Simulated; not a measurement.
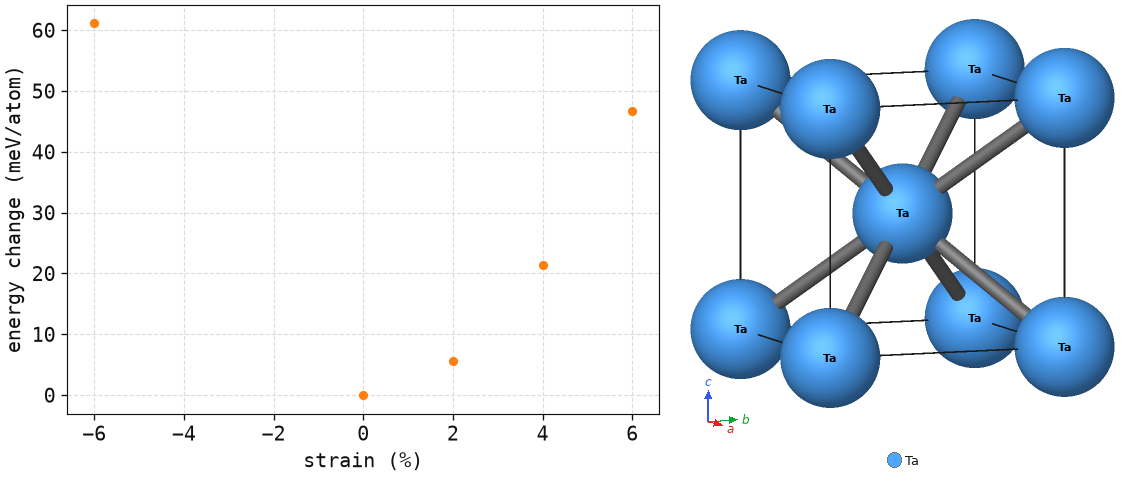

Plotted: energy change against strain for Ta, space group Im-3m (No. 229). The cell is drawn beside the plot.

The given structure:
```
CELL_PARAMETERS angstrom
3.31906 0.00000 0.00000
0.00000 3.31906 0.00000
0.00000 0.00000 3.31906
ATOMIC_POSITIONS crystal
Ta 0.00000 0.00000 0.00000
Ta 0.50000 0.50000 0.50000
```

How it was computed, with an electronic-structure code: energy, stress and cell of a relaxed crystal along a series of strains, atoms and what the cell freedom names relaxed within the symmetry; plane waves with PAW datasets, Γ-centred k mesh; energies extrapolated to zero smearing. Level: PBE, no spin polarisation.

wave cutoff 420 eV; k mesh 16×16×16; occupations Gaussian; smearing width 0.1 eV; strain kind stretch along c with a and b held; cell freedom cell held, only c stretched.

The points at strain −4 % and −2 % are left out of the plot. What values does the calculation give there?

| strain (%) | energy change (meV/atom) |
| --- | --- |
| −4 | 26.34 |
| −2 | 6.22 |

Timing: 7 timed runs behind this (PBE single point; inputs of 2 atoms) took 2.4 to 19 s of wall time each (median 11 s), on one thread of AMD EPYC 7R43 (Zen 3) or Intel Xeon 6975P-C (Granite Rapids). The hosts were shared, so the times are rough. The program was a development build.
